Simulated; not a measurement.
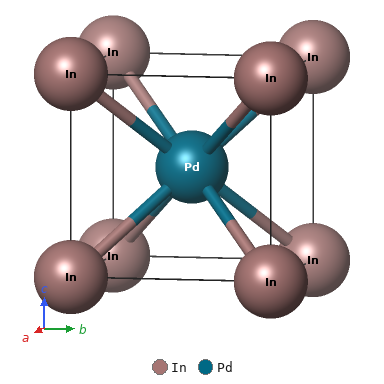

System: InPd, space group Pm-3m (No. 221). The picture shows the cell.

Input of the run:
```
crystal:
  lattice:
    - [3.2487861999, 0.0, 0.0]
    - [0.0, 3.2487861999, 0.0]
    - [0.0, 0.0, 3.2487861999]
  atoms:
    - { symbol: In, position: [0.0, 0.0, 0.0] }
    - { symbol: Pd, position: [0.5, 0.5, 0.5] }
basis:
  ecutwfc: 420
  ecutrho_ratio: 4
kpoints:
  mp_grid: { grid: [10, 10, 10] }
hamiltonian:
  xc: pbesol
scf:
  occupations: { method: methfessel_paxton, width: 0.2 }
output: {}
phonons:
  supercell: [2, 2, 2]
  qpath:
    path:
      - [[0.0, 0.0, 0.0], [0.0, 0.5, 0.0], [0.5, 0.5, 0.0], [0.0, 0.0, 0.0], [0.5, 0.5, 0.5], [0.0, 0.5, 0.0]]
      - [[0.5, 0.5, 0.5], [0.5, 0.5, 0.0]]
    npoints: 6
  electrical_resistivity: { mesh: [20, 20, 20], temperatures: [50, 100, 200, 300, 500] }
  superconductivity: { mesh: [20, 20, 20], eliashberg_equations: false }
```

Launched with:
```bash
dft run input.yaml --threads 8 --pin off --max-ram 15360MiB --backend cpu --events-out ev --progress --plain --runs-dir out
```

Computed with an electronic-structure code: plane-wave density functional theory, PAW datasets, Methfessel-Paxton smearing 0.2 eV: electron-phonon coupling from a displaced supercell and closed forms of the transition temperature against the Coulomb pseudopotential; spin fluctuations left out. Level: PBEsol, no spin polarisation.

PAW set soft_2; wave cutoff 420 eV; k mesh 10×10×10; supercell (2, 2, 2); fine mesh 20×20×20.

Predict the Tc by McMillan and Tc by Allen–Dynes against Coulomb pseudopotential μ*. The Coulomb pseudopotential μ* takes the values 0.08, 0.10, 0.12, 0.13, 0.14, 0.16, 0.20.

The Tc by McMillan falls from 1.04 K at Coulomb pseudopotential μ* 0.08 to 0.02 K at 0.20. The Tc by Allen–Dynes falls from 1.06 K at Coulomb pseudopotential μ* 0.08 to 0.02 K at 0.20. The electron-phonon coupling λ is 0.432. The logarithmic mean phonon energy is 9.75 meV.

| Coulomb pseudopotential μ* | Tc by McMillan (K) | Tc by Allen–Dynes (K) |
| --- | --- | --- |
| 0.08 | 1.04 | 1.06 |
| 0.10 | 0.71 | 0.73 |
| 0.12 | 0.46 | 0.47 |
| 0.13 | 0.36 | 0.36 |
| 0.14 | 0.27 | 0.27 |
| 0.16 | 0.14 | 0.14 |
| 0.20 | 0.02 | 0.02 |

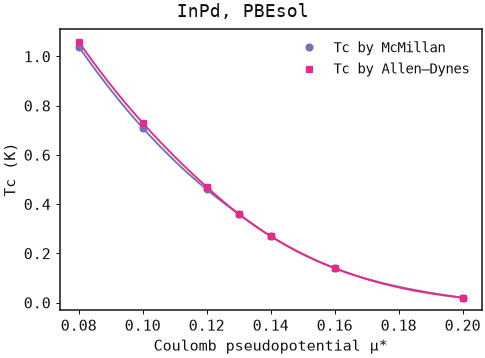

Limits of the calculation: no spin-orbit coupling, which matters for these elements; not converged in the fine mesh; small supercell, couplings not converged in it.

Cost: the PBEsol phonon run behind this took 43 s on 8 threads of Intel Xeon Platinum 8259CL (Skylake/Cascade Lake), with a peak memory of 2.5 GiB. The host was shared, and the program was a development build.
